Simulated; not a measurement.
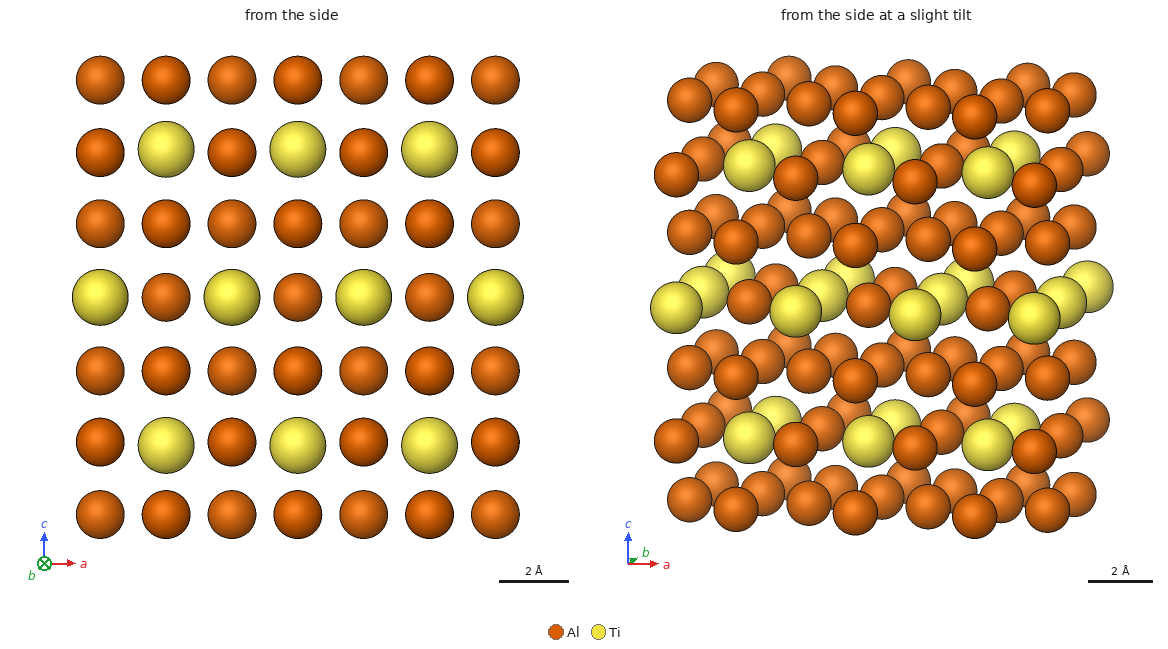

A spheres-only picture of a periodic slab, seen from the side and from the side at a slight tilt. The surface normal points up in side views; the vacuum is left out. 3×2 cells are drawn in the plane, with atoms at the edges repeated.

The cell holds 3 Ti, 11 Al. The slab was cut from bulk TiAl3 (I4/mmm).

**Which species face the vacuum on either side?**

The top face ends in Al, the bottom face in Al. The two faces are alike.

**Estimate the thickness.**

About 13 Å from the lowest to the highest atom.

**What is the order of the atomic planes, starting from the top?**

Seven planes: Al / TiAl / Al / TiAl / Al / TiAl / Al.

**What facet is shown?**

(0 0 1).

The model was built from a structure based on an entry of the Materials Project, from which, or from its relaxed cell, a slab was cut. The atoms were relaxed in a fixed cell with DFT PBE, scalar-relativistic, plane waves, PAW.

Timing: the PBE relaxation behind this (14 atoms in its input) needed 3 min of wall time on one thread of Intel Xeon Platinum 8259CL (Skylake/Cascade Lake), with a peak memory of 0.7 GiB. The host was shared, and the program was a development build.
